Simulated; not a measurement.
# Run report: Ta2N, single-point calculation

System: Ta2N (P-31m, 9 atoms in the cell).
Method: DFT LDA, scalar-relativistic, plane waves, PAW, no spin polarisation.

The structure derives from a Materials Project entry. Figures and captions count atoms from 1; the log counts them from 0 in places.

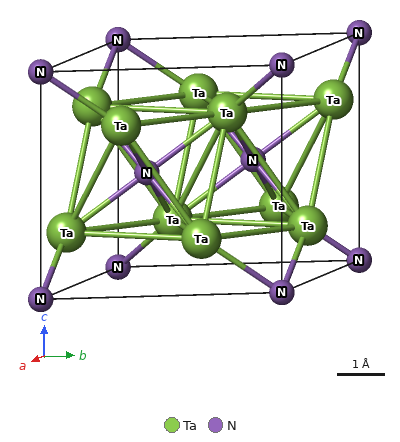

**Figure 1.** The structure (ball-and-stick view of the cell of the calculation, seen slightly off an axis). An atom can appear more than once, as a periodic image. Near neighbours in the periodic cell (some may lie outside the picture): Ta has 3 N at 2.15 to 2.16 Å and 12 Ta at 3.00 to 3.07 Å; N has 6 Ta at 2.15 to 2.16 Å.

Input
```yaml
crystal:
  lattice:
    - [5.2965720514, 0.0, 0.0]
    - [-2.6482860257, 4.5869659495, 0.0]
    - [0.0, 0.0, 4.9391825701]
  atoms:
    - { symbol: Ta, position: [0.66636167, 0.66636167, 0.75361826] }
    - { symbol: Ta, position: [0.0, 0.33363833, 0.75361826] }
    - { symbol: Ta, position: [0.33363833, 0.0, 0.75361826] }
    - { symbol: Ta, position: [0.33363833, 0.33363833, 0.24638174] }
    - { symbol: Ta, position: [0.0, 0.66636167, 0.24638174] }
    - { symbol: Ta, position: [0.66636167, 0.0, 0.24638174] }
    - { symbol: "N", position: [0.66666667, 0.33333333, 0.5] }
    - { symbol: "N", position: [0.33333333, 0.66666667, 0.5] }
    - { symbol: "N", position: [0.0, 0.0, 0.0] }
basis:
  ecutwfc: 420
kpoints:
  mp_grid: { grid: [6, 6, 4] }
hamiltonian:
  xc: lda
scf:
  occupations: { method: gaussian, width: 0.1 }
output:
  forces: true
  stress: true
  eigenvalues: true
```

Launch command:
```bash
dft run input.yaml --threads 2 --pin off --max-ram 6144MiB --backend cpu --events-out ev --progress --plain --runs-dir out
```

Log
```
Engine: dft, x86_64-unknown-linux-gnu
Pseudopotentials: kind: paw
Pseudopotential: Ta, paw, valence charge 13, recommended cutoff 420 eV (normal), Ta.paw
Pseudopotential: N, paw, valence charge 5, recommended cutoff 420 eV (normal), N.paw
Functional definition: SPW92
  exchange = slater_x
  correlation = pw_c
Crystal: 9 atoms, lattice volume = 119.998 Å³
Basis set: ecut = 420 eV, 2351 PW (Γ)
Bands: 56, of which v1, the nominal top of the filled ones, is band 47 counted from 1 (46 counted from 0)
Symmetry: 12 space group operations
Space group: P-31m (ITA 162), of the structure as read, at distance tolerance 4.9e-5 Å
k-points: 24 of 144
Non-local potential: Ta, projectors of the file, l = 0: 3, l = 1: 2, l = 2: 2, l = 3: 1
Non-local potential: N, projectors of the file, l = 0: 2, l = 1: 2, l = 2: 1
PAW form: soft (Blöchl's): semilocal exchange-correlation on the pseudo side does not see the compensation charge
PAW frozen core: Ta, regenerated for the run's functional, and the local potential with it (the file was generated under x = pbe(κ = 0.804, μ = 0.2195149727645171), c = pbe(β = 0.06672455060314922))
PAW frozen core: N, regenerated for the run's functional, and the local potential with it (the file was generated under x = pbe(κ = 0.804, μ = 0.2195149727645171), c = pbe(β = 0.06672455060314922))
PAW one-centre angular grid: Ta, 590 points (default); XC on 64 Gauss nodes
PAW one-centre angular grid: N, 110 points (default); XC on 64 Gauss nodes
Initial density: superposition of atomic densities (neutral atoms: chi_scale 0, normalization atom), corrected by the library's trained network
Initial wavefunctions: pseudopotential atomic-orbital guess
Functional: x = slater, c = lda
SCF iter   1: F=—  HF=-59227.038717 eV  |F-HF|=—  |Δ(HF+E_count)|=         —  Δρ=9.14e-3  dr2=8.95e-2  ethr=1.77e-3  ⟨swp⟩=6.2  Hψ=5281  notcnv=0
preconditioner: auto → Kerker (q_TF=auto, 2.615 Å⁻¹)  [metal: Δε(μ)=0.017 eV  Ē_g=7.805 eV  σ=0.100 eV  W_gap=0.10  n_scr=28 (ndim 8)  ℏωp=22.7 eV  f_vac=0.000  D(μ)=2.39/eV (n_scr^D=20)]
SCF iter   2: F=—  HF=-59227.022424 eV  |F-HF|=—  |Δ(HF+E_count)|=   1.63e-2  Δρ=4.84e-3  dr2=2.51e-2  ethr=9.63e-5  ⟨swp⟩=2.0  Hψ=1900  notcnv=0
SCF iter   3: F=—  HF=-59227.017418 eV  |F-HF|=—  |Δ(HF+E_count)|=   5.01e-3  Δρ=1.93e-3  dr2=5.20e-3  ethr=2.70e-5  ⟨swp⟩=2.1  Hψ=1528  notcnv=0
SCF iter   4: F=—  HF=-59227.016034 eV  |F-HF|=—  |Δ(HF+E_count)|=   1.38e-3  Δρ=3.67e-4  dr2=2.18e-4  ethr=5.59e-6  ⟨swp⟩=2.0  Hψ=1809  notcnv=0
SCF iter   5: F=—  HF=-59227.015981 eV  |F-HF|=—  |Δ(HF+E_count)|=   5.34e-5  Δρ=8.92e-5  dr2=7.98e-6  ethr=2.34e-7  ⟨swp⟩=2.0  Hψ=1753  notcnv=0
SCF iter   6: F=—  HF=-59227.015979 eV  |F-HF|=—  |Δ(HF+E_count)|=   2.03e-6  Δρ=3.58e-5  dr2=1.54e-6  ethr=8.58e-9  ⟨swp⟩=2.0  Hψ=1819  notcnv=0
SCF iter   7: F=-59227.015978 eV  HF=-59227.015978 eV  |F-HF|=4.77e-8  |Δ(HF+E_count)|=   3.79e-7  Δρ=8.39e-6  dr2=8.14e-8  ethr=1.08e-10  ⟨swp⟩=10.2  Hψ=6358  notcnv=0
SCF 1 converged in 7 iterations: F = -59227.015978 eV  dr2 = 8.14e-8
  greatest PAW one-centre occupation: 1.000 electrons in one spin orbital (limit 2), on the Ta atom at site 3 (counted from 0), in its partial waves of l = 0
SCF converged after 7 iterations
Free energy (F): -59227.015978 eV
Harris-Foulkes:  -59227.015978 eV  (|F-HF|=4.77e-8)
Internal energy: -59227.004234 eV  (E = F + TS)
E sigma→0 (E₀):  -59227.010106 eV
Entropy (-TS):   -0.011744 eV (-1.305 meV/atom)
Fermi energy:    19.453860 eV
--- Per-component energies (eV) ---
  E_band       = -532.157975
  E_kinetic    = 2597.556300
  E_local      = -3681.541962  (includes V_loc(G=0)·N_el)
  E_nonlocal   = 260.329565
  E_hartree    = 1260.111657
  E_xc         = -1483.699052
  E_vxc        = -1457.910193  (∫ρ·V_xc dr)
  E_paw        = -49248.823856  (= ΣΔE_a)
  E_vpaw       = -770.814855  (= ΣTr[D̂ρ^β])
  E_aug_tail   = 0.001222  (compensation charges beyond the density's cutoff)
  E_ewald      = -8932.731658
  E_core_change = 1.793549  (= ΣΔE_core)
  E_smearing   = -0.011744  (= −TS)
  E_closure    = -0.000000  (closes the sum)
  Σ components = -59227.015978   (vs F -59227.015978, Δ=0.00e0)
--- Forces (eV/Å), atoms counted from 1 ---
  atom   1  Ta     0.02066704     0.03579637    -0.14934702
  atom   2  Ta     0.02066704    -0.03579637    -0.14934702
  atom   3  Ta    -0.04133409    -0.00000000    -0.14934702
  atom   4  Ta    -0.02066704    -0.03579637     0.14934702
  atom   5  Ta    -0.02066704     0.03579637     0.14934702
  atom   6  Ta     0.04133409     0.00000000     0.14934702
  atom   7  N     -0.00000000     0.00000000    -0.00000000
  atom   8  N      0.00000000    -0.00000000     0.00000000
  atom   9  N      0.00000000     0.00000000     0.00000000
  max |Σ_I F_I| component: 6.94e-18 eV/Å
--- Stress (GPa, compression-positive) ---
      -10.921320      -0.000000      -0.000000
        0.000000     -10.921320       0.000000
       -0.000000       0.000000     -11.309104
  P = ⅓ Tr σ = -11.0506 GPa (-110.506 kbar)
--- Band table (eV; the first three rows and the last of 24) ---
  k-point 0: bands = ["-48.8649", "-48.7896", "-48.7762", "-48.7762", "-48.7762", "-48.7762", "-16.1544", "-15.7690", "-15.6146", "-15.6146", "-15.5884", "-15.5884", "-15.5360", "-15.4629", "-15.4309", "-15.3415", "-15.3415", "-15.3088", "-15.3088", "-15.0553", "-15.0553", "-14.9514", "-14.9514", "-14.9062", "1.9536", "3.3994", "3.9903", "10.9762", "12.3281", "12.3281", "12.5696", "12.5696", "13.2501", "13.2501", "13.3503", "13.5938", "13.6546", "16.3836", "16.8718", "16.8718", "17.5459", "17.5459", "17.9374", "18.6758", "19.0093", "19.0093", "19.1382", "19.3625", "19.3625", "20.1684", "20.1684", "21.2165", "21.2165", "22.3927", "22.4772", "23.0161"]
  k-point 1: bands = ["-48.8541", "-48.8006", "-48.7769", "-48.7769", "-48.7754", "-48.7754", "-16.0383", "-15.7912", "-15.7912", "-15.7225", "-15.5458", "-15.5380", "-15.5380", "-15.4804", "-15.4678", "-15.3521", "-15.3521", "-15.1911", "-15.1911", "-15.0304", "-15.0303", "-15.0303", "-14.9463", "-14.9463", "2.2528", "3.4213", "3.6988", "11.1645", "11.4435", "11.4435", "12.7782", "12.9786", "12.9786", "13.2814", "13.6591", "13.6591", "14.8691", "16.6941", "17.1214", "17.1214", "17.5609", "17.5609", "17.7342", "18.2492", "18.4547", "18.4547", "18.9152", "19.8869", "19.8869", "20.8730", "20.8730", "21.1085", "21.1085", "21.2501", "22.4676", "22.4676"]
  k-point 2: bands = ["-48.8310", "-48.8238", "-48.7772", "-48.7772", "-48.7751", "-48.7751", "-15.8709", "-15.8709", "-15.7952", "-15.7481", "-15.6304", "-15.5937", "-15.5937", "-15.5757", "-15.2964", "-15.2836", "-15.2836", "-15.2652", "-15.1460", "-15.1460", "-15.0157", "-15.0157", "-14.9277", "-14.9277", "2.8790", "3.0803", "3.4434", "11.0505", "11.0505", "11.4467", "12.3220", "12.8547", "12.8547", "13.2154", "14.1164", "14.1164", "16.5850", "16.6641", "17.1015", "17.2517", "17.2517", "17.6601", "17.7926", "17.7926", "18.1173", "18.1173", "18.5598", "20.1227", "20.1227", "20.3314", "21.5083", "21.5083", "21.5914", "21.5914", "22.2202", "22.2202"]
  k-point 23: bands = ["-48.8091", "-48.8091", "-48.8079", "-48.7784", "-48.7776", "-48.7776", "-15.9361", "-15.9361", "-15.8335", "-15.6168", "-15.5523", "-15.5523", "-15.4960", "-15.4433", "-15.4433", "-15.2763", "-15.2743", "-15.2743", "-15.1449", "-15.1449", "-15.1371", "-14.9782", "-14.9747", "-14.9747", "3.1003", "3.1003", "3.1506", "11.2422", "11.7289", "11.7289", "12.7795", "12.7795", "13.3051", "13.3882", "13.3882", "13.6769", "15.3243", "16.1039", "16.1039", "16.2226", "16.7287", "16.7287", "17.9152", "17.9585", "17.9585", "18.7967", "18.7967", "19.9415", "20.8450", "21.5112", "21.5112", "21.9424", "21.9859", "21.9859", "22.6654", "22.6654"]
```

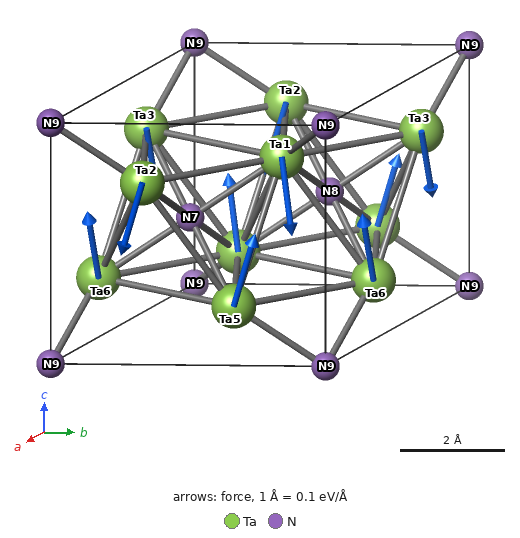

**Figure 2.** Forces on the atoms as blue arrows (ball-and-stick view of the cell of the calculation, seen at an oblique angle; atoms are numbered from 1 in the order of the input). The largest act on all 6 Ta atoms (0.15 eV/Å). The geometry is not a stationary point of this energy.

Results in brief

```csv
quantity,value
outcome,converged
space group (tolerance 0.01 Å),P-31m (162)
electrons treated,93
free energy,−59227.0160 eV
Fermi energy,19.454 eV
gap on the k-point mesh,none (metallic)
pressure,−11.05 GPa
largest force (length of the vector),0.155 eV/Å
hardware,"2 threads of Oxide Virtual Turin-like (Zen 5), 32 GiB of memory available, shared host"
wall time,9.2 s (CPU time 15 s)
peak memory,0.49 GiB
```

Spin–orbit coupling is left out, which matters for Ta. The cell holds an odd number of electrons but the run has no spin polarisation. The cell is under a tension of 11.1 GPa at this level, so it is not at its volume of zero pressure.
